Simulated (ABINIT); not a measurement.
**Positron calculation of ZnAu (part 1 of 2)**

- system: ZnAu (Pm-3m, 2 atoms in the cell)
- method: Kohn-Sham DFT of a periodic cell, PBE, JTH PAW PBE v2.0, no spin polarisation (ABINIT 10.8.3)

The structure derives from an entry of the Crystallography Open Database.

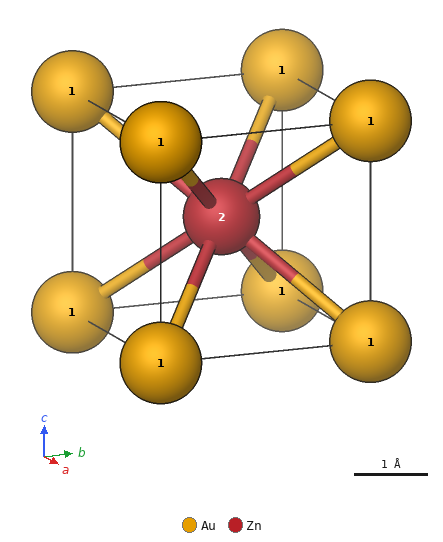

**Figure 1.** The input geometry (ball-and-stick view of the cell of the calculation, seen slightly off an axis; atoms are numbered from 1 in the order of the input). An atom can appear more than once, as a periodic image.

Results in brief

```csv
quantity,value
outcome,converged
space group (tolerance 0.01 Å),Pm-3m (221)
electrons treated,23
free energy,−2679.7582 eV
positron lifetime (one of the program's estimates),123.0 ps
Fermi energy,9.861 eV
gap on the k-point mesh,none (metallic)
pressure,4.72 GPa
largest force (length of the vector),under 0.001 eV/Å
hardware,"1 thread of AMD EPYC (Zen 2), 64 GiB of memory available, shared host"
wall time,20 s
peak memory,0.08 GiB
```

Notes

Points of doubt noted for this run: cutoff too low for stress; PAW basis incomplete for positron. Spin–orbit coupling is left out, which matters for Au.

Input
```
# Datasets
ndtset 2

# Pseudopotentials
pp_dirpath "./"
pseudos "Au.GGA_PBE-JTH.xml, Zn.GGA_PBE-JTH.xml"

# Structure
acell 3.147 3.147 3.147 Angstrom
rprim
     1.0000000000     0.0000000000     0.0000000000
     0.0000000000     1.0000000000     0.0000000000
     0.0000000000     0.0000000000     1.0000000000
ntypat 2
znucl 79 30
natom 2
typat 1 2
xred
            0.0            0.0            0.0
            1/2            1/2            1/2

# Plane-wave basis
ecut 435.382180 eV
pawecutdg 32.0

# Exchange and correlation
ixc 11

# SCF cycle
nstep 80

# Output
iomode 3
prteig 0
prtebands 0
prtwf 0

# Dataset 1: electrons
kptopt1 1
ngkpt1 6 6 6
nshiftk1 1
shiftk1 0.0 0.0 0.0
nband1 16
occopt1 7
tsmear1 0.00499791
tolvrs1 1.0e-10
prtden1 1

# Dataset 2: positron in the electrons' density
positron2 1
ixcpositron2 11
getden2 1
kptopt2 0
nkpt2 1
kpt2 0.0 0.0 0.0
nband2 1
occopt2 2
occ2 1.0
posocc2 1.0
toldfe2 1.0e-7
nline2 10
nnsclo2 2
optforces2 0
optstress2 0
prtden2 0
```

Launch command:
```bash
abinit run.abi > log 2>&1
```

What the program printed
```
.Version 10.8.3 of ABINIT
 DATASET    1 : space group Pm -3 m (#221); Bravais cP (primitive cubic)
================================================================================
 Values of the parameters that define the memory need for DATASET  1.
     intxc =       0    ionmov =       0      iscf =      17    lmnmax =      18
     lnmax =       6     mgfft =      24  mpssoang =       3    mqgrid =    3001
     natom =       2  nloc_mem =       2    nspden =       1   nspinor =       1
    nsppol =       1      nsym =      48    n1xccc =       1    ntypat =       2
    occopt =       7   xclevel =       2
       mpw =         655          nfft =       13824          nkpt =          20
 PAW method is used; the additional fine FFT grid is defined by:
   mgfftf=        32    nfftf =     32768
================================================================================
================================================================================

 DATASET    2 : space group Pm -3 m (#221); Bravais cP (primitive cubic)
================================================================================
 Values of the parameters that define the memory need for DATASET  2.
     intxc =       0    ionmov =       0      iscf =      17    lmnmax =      18
     lnmax =       6     mgfft =      24  mpssoang =       3    mqgrid =    3001
     natom =       2  nloc_mem =       2    nspden =       1   nspinor =       1
    nsppol =       1      nsym =      48    n1xccc =       1    ntypat =       2
    occopt =       2   xclevel =       2
       mpw =         310          nfft =       13824          nkpt =           1
 PAW method is used; the additional fine FFT grid is defined by:
   mgfftf=        32    nfftf =     32768
================================================================================
================================================================================

--------------------------------------------------------------------------------
------------- Echo of variables that govern the present computation ------------
--------------------------------------------------------------------------------
 -outvars: echo values of preprocessed input variables --------
            acell      5.9469681182E+00  5.9469681182E+00  5.9469681182E+00 Bohr
              amu      1.96966540E+02  6.53900000E+01
             ecut      1.60000000E+01 Hartree
           getden1          0
           getden2          1
              ixc          11
      ixcpositron1          1
      ixcpositron2         11
           jdtset        1    2
           kptopt1          1
           kptopt2          0
         kptrlatt        6    0    0      0    6    0      0    0    6
          kptrlen1     3.56818087E+01
          kptrlen2     3.00000000E+01
            natom           2
            nband1         16
            nband2          1
           ndtset           2
            ngfft          24      24      24
          ngfftdg          32      32      32
             nkpt1         20
             nkpt2          1
            nline1          4
            nline2         10
           nnsclo1          0
           nnsclo2          2
            nstep          80
             nsym          48
           ntypat           2
           occopt1          7
           occopt2          2
        optforces1          2
        optforces2          0
        optstress1          1
        optstress2          0
        pawecutdg      3.20000000E+01 Hartree
         positron1          0
         positron2          1
           prtden1          1
           prtden2          0
        prtebands           0
           prteig           0
            prtwf           0
           shiftk1     0.00000000E+00  0.00000000E+00  0.00000000E+00
           shiftk2     5.00000000E-01  5.00000000E-01  5.00000000E-01
          spgroup         221
           toldfe1     0.00000000E+00 Hartree
           toldfe2     1.00000000E-07 Hartree
           tolvrs1     1.00000000E-10
           tolvrs2     0.00000000E+00
           tsmear1     4.99791000E-03 Hartree
           tsmear2     1.00000000E-02 Hartree
            typat      1  2
           useylm           1
           xangst      0.0000000000E+00  0.0000000000E+00  0.0000000000E+00
                       1.5735000000E+00  1.5735000000E+00  1.5735000000E+00
            xcart      0.0000000000E+00  0.0000000000E+00  0.0000000000E+00
                       2.9734840591E+00  2.9734840591E+00  2.9734840591E+00
             xred      0.0000000000E+00  0.0000000000E+00  0.0000000000E+00
                       5.0000000000E-01  5.0000000000E-01  5.0000000000E-01
            znucl       79.00000   30.00000

================================================================================

 chkinp: Checking input parameters for consistency, jdtset=   1.

 chkinp: Checking input parameters for consistency, jdtset=   2.

================================================================================
== DATASET  1 ==================================================================

--- !DatasetInfo
iteration_state: {dtset: 1, }
dimensions: {natom: 2, nkpt: 20, mband: 16, nsppol: 1, nspinor: 1, nspden: 1, mpw: 655, }
cutoff_energies: {ecut:  16.0, pawecutdg:  32.0, }
electrons: {nelect:   2.30000000E+01, charge:   0.00000000E+00, occopt:   7.00000000E+00, tsmear:   4.99791000E-03, }
meta: {optdriver: 0, ionmov: 0, optcell: 0, iscf: 17, paral_kgb: 0, }
...

 Exchange-correlation functional for the present dataset will be:
  GGA: Perdew-Burke-Ernzerhof functional - ixc=11
  J.P.Perdew, K.Burke, M.Ernzerhof, PRL 77, 3865 (1996)

 Real(R)+Recip(G) space primitive vectors, cartesian coordinates (Bohr,Bohr^-1):
 R(1)=  5.9469681  0.0000000  0.0000000  G(1)=  0.1681529  0.0000000  0.0000000
 R(2)=  0.0000000  5.9469681  0.0000000  G(2)=  0.0000000  0.1681529  0.0000000
 R(3)=  0.0000000  0.0000000  5.9469681  G(3)=  0.0000000  0.0000000  0.1681529
 Unit cell volume ucvol=  2.1032303E+02 bohr^3
 Angles (23,13,12)=  9.00000000E+01  9.00000000E+01  9.00000000E+01 degrees

 Coarse grid specifications (used for wave-functions):

 getcut: wavevector=  0.0000  0.0000  0.0000  ngfft=  24  24  24
         ecut(hartree)=     16.000   => boxcut(ratio)=   2.24125

 getcut : COMMENT -
  Note that boxcut > 2.2 ; recall that boxcut=Gcut(box)/Gcut(sphere) = 2
  is sufficient for exact treatment of convolution.
  Such a large boxcut is a waste : you could raise ecut
  e.g. ecut=   20.092826 Hartrees makes boxcut=2

 Fine grid specifications (used for densities):

 getcut: wavevector=  0.0000  0.0000  0.0000  ngfft=  32  32  32
         ecut(hartree)=     32.000   => boxcut(ratio)=   2.11307

--- Pseudopotential description ------------------------------------------------
- pspini: atom type   1  psp file is ./Au.GGA_PBE-JTH.xml
 Pseudopotential format is: paw10
 basis_size (lnmax)=  6 (lmn_size= 18), orbitals=   0   0   1   1   2   2
 Spheres core radius: rc_sph= 2.50869560
 Shapefunction is SIN type: shapef(r)=[sin(pi*r/rshp)/(pi*r/rshp)]**2
 Radius for shape functions =  2.26305713
 Compensation charge density is not taken into account in XC energy/potential

- pspini: atom type   2  psp file is ./Zn.GGA_PBE-JTH.xml
 Pseudopotential format is: paw10
 basis_size (lnmax)=  6 (lmn_size= 18), orbitals=   0   0   1   1   2   2
 Spheres core radius: rc_sph= 2.30769763
 Shapefunction is SIN type: shapef(r)=[sin(pi*r/rshp)/(pi*r/rshp)]**2
 Radius for shape functions =  1.80965103
 Compensation charge density is not taken into account in XC energy/potential

   9.99277798E+02                                ecore*ucvol(ha*bohr**3)
--------------------------------------------------------------------------------

================================================================================

--- !BeginCycle
iteration_state: {dtset: 1, }
solver: {iscf: 17, nstep: 80, nline: 4, wfoptalg: 10, }
tolerances: {tolvrs: 1.00E-10, }
...

     iter   Etot(hartree)      deltaE(h)  residm     nres2
 ETOT  1  -98.217579365084    -9.822E+01 1.971E+00 1.029E+01
 ETOT  2  -98.522865193058    -3.053E-01 2.383E-01 6.915E+00
 ETOT  3  -98.455529490532     6.734E-02 3.410E-01 1.761E+00
 ETOT  4  -98.476326216139    -2.080E-02 3.433E-02 5.288E-01
 ETOT  5  -98.480879529351    -4.553E-03 5.028E-02 5.112E-01
 ETOT  6  -98.487369464477    -6.490E-03 8.721E-03 1.678E+00
 ETOT  7  -98.479878182971     7.491E-03 1.001E-02 2.638E-01
 ETOT  8  -98.479863512421     1.467E-05 8.309E-03 1.899E-01
 ETOT  9  -98.479689868277     1.736E-04 3.218E-03 9.232E-02
 ETOT 10  -98.479315660063     3.742E-04 3.184E-03 4.427E-02
 ETOT 11  -98.482380455524    -3.065E-03 3.248E-03 6.452E-01
 ETOT 12  -98.479083938596     3.297E-03 3.197E-03 1.196E-02
 ETOT 13  -98.479570968339    -4.870E-04 2.168E-03 6.935E-02
 ETOT 14  -98.479616388767    -4.542E-05 9.659E-04 7.545E-02
 ETOT 15  -98.479507872024     1.085E-04 2.883E-03 5.266E-02
 ETOT 16  -98.479267032744     2.408E-04 3.699E-04 3.567E-03
 ETOT 17  -98.479293581786    -2.655E-05 2.373E-03 5.601E-04
 ETOT 18  -98.479307792075    -1.421E-05 1.250E-04 1.825E-03
 ETOT 19  -98.479310061926    -2.270E-06 1.607E-03 2.067E-03
 ETOT 20  -98.479302693122     7.369E-06 2.362E-04 9.879E-04
 ETOT 21  -98.479300993498     1.700E-06 9.705E-04 1.498E-03
 ETOT 22  -98.479317419555    -1.643E-05 2.976E-04 3.403E-03
 ETOT 23  -98.479300530787     1.689E-05 6.576E-04 8.927E-04
 ETOT 24  -98.479299818163     7.126E-07 3.293E-04 2.990E-04
 ETOT 25  -98.479298315875     1.502E-06 6.044E-04 2.798E-06
 ETOT 26  -98.479298758506    -4.426E-07 3.294E-04 1.598E-05
 ETOT 27  -98.479298733140     2.537E-08 5.109E-04 7.117E-07
 ETOT 28  -98.479298747567    -1.443E-08 3.163E-04 7.383E-07
 ETOT 29  -98.479298744274     3.293E-09 4.242E-04 1.830E-07
 ETOT 30  -98.479298745138    -8.638E-10 2.888E-04 1.822E-07
 ETOT 31  -98.479298745290    -1.521E-10 3.342E-04 1.822E-08
 ETOT 32  -98.479298745425    -1.350E-10 2.466E-04 7.749E-08
 ETOT 33  -98.479298745857    -4.314E-10 2.565E-04 2.265E-08
 ETOT 34  -98.479298745776     8.102E-11 2.052E-04 1.380E-08
 ETOT 35  -98.479298745474     3.013E-10 1.975E-04 8.730E-09
 ETOT 36  -98.479298745573    -9.845E-11 1.707E-04 2.248E-09
 ETOT 37  -98.479298745631    -5.780E-11 1.520E-04 7.561E-10
 ETOT 38  -98.479298745574     5.654E-11 1.416E-04 1.004E-09
 ETOT 39  -98.479298745596    -2.149E-11 1.164E-04 2.153E-10
 ETOT 40  -98.479298745615    -1.938E-11 1.161E-04 6.304E-12

 At SCF step   40       nres2   =  6.30E-12 < tolvrs=  1.00E-10 =>converged.

 Cartesian components of stress tensor (hartree/bohr^3)
  sigma(1 1)= -1.60543138E-04  sigma(3 2)=  0.00000000E+00
  sigma(2 2)= -1.60543138E-04  sigma(3 1)=  0.00000000E+00
  sigma(3 3)= -1.60543138E-04  sigma(2 1)=  0.00000000E+00
```
